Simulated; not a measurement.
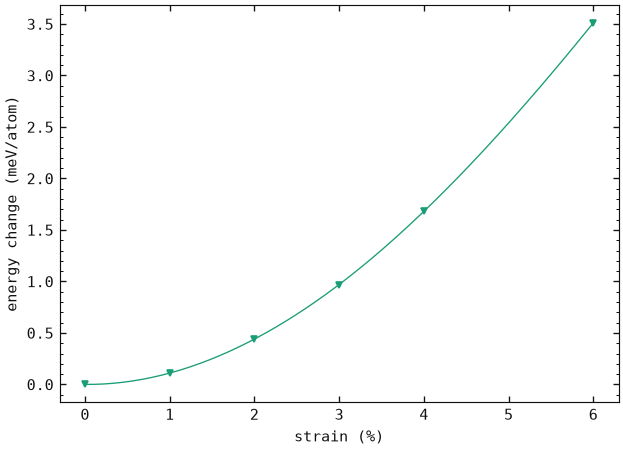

How it was computed, with an electronic-structure code: energy, stress and cell of a relaxed crystal along a series of strains, atoms and what the cell freedom names relaxed within the symmetry; plane waves with PAW datasets, Γ-centred k mesh; energies extrapolated to zero smearing. Level: PBE with D3(BJ), no spin polarisation.

```
       setting                                                  value
   wave cutoff                                                 420 eV
        k mesh                                                12×12×4
   occupations                                               Gaussian
smearing width                                                0.02 eV
   strain kind                                               shear ca
  cell freedom  cell held, c moved along a by strain times its height
```

The given structure:
```xyz
6
Lattice="3.1492 0.0000 0.0000 -1.5746 2.7273 0.0000 0.0000 0.0000 12.0925" Properties=species:S:1:pos:R:3 pbc="T T T"
Mo    1.5746    0.9091    3.0231
Mo    0.0000    1.8182    9.0694
S     0.0000    1.8182    4.5888
S     1.5746    0.9091   10.6350
S     0.0000    1.8182    1.4575
S     1.5746    0.9091    7.5037
```

Figure. Energy change against strain for MoS₂, space group P6_3/mmc (No. 194).

The energy change rises from 0.00 meV/atom at strain 0 % to 3.51 meV/atom at 6 %.

Wall time of the runs with 6 atoms in the input: PBE+D3(BJ) single point, 9.6 s on one thread of Arm Neoverse V2; PBE+D3(BJ) relaxation (5 runs), 99 s to 2.9 min each on one thread of Intel Xeon Platinum 8488C (Sapphire Rapids). The times give a sense of scale, and aren't a controlled comparison. The hosts were shared, and the program was a development build.
